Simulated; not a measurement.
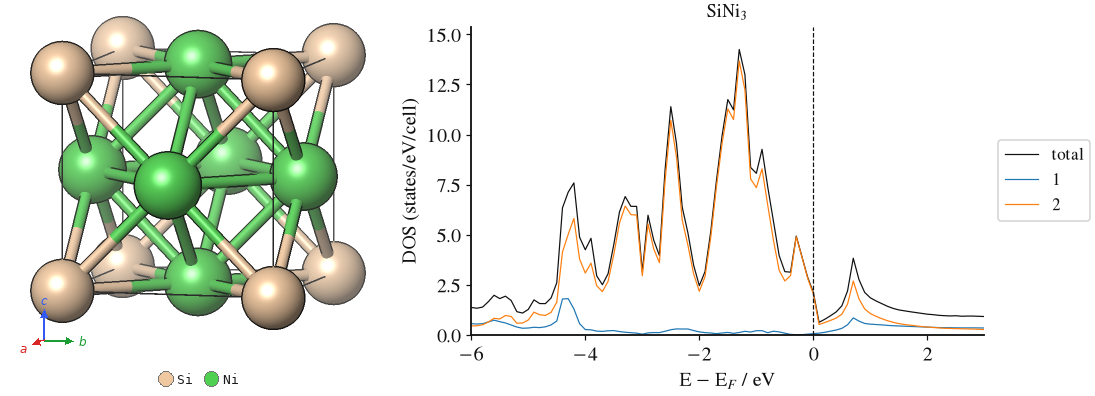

Density of states, beside the structure. Energies are counted from the Fermi level. The partial curves are projected on Löwdin-orthogonalised atomic shells.

System: SiNi$_{3}$, space group Pm-3m (No. 221), 4 atoms in the cell.

Method: DFT r2SCAN, scalar-relativistic, plane waves, PAW, no spin polarisation, 12×12×12 k mesh, 500 eV cutoff.

The numbered curves are projections. Which is which? The candidates: Ni 3d, Si 3p.

1 is Si 3p; 2 is Ni 3d.

Metal or insulator, and how many states lie at the Fermi level?

It is a metal. The density of states at the Fermi level isn't well fixed here: it changes fast, and within 0.3 eV it runs from 0.63 to 4.9 per eV and cell.

The run has no spin polarisation, so a magnetic state may lie lower.

A run of the r2SCAN single point behind this (4 atoms in its input) took 43 s on one thread of Intel Xeon Platinum 8581C (Emerald Rapids), with a peak memory of 0.62 GiB. The host was shared, so the time is rough. The program was a development build.
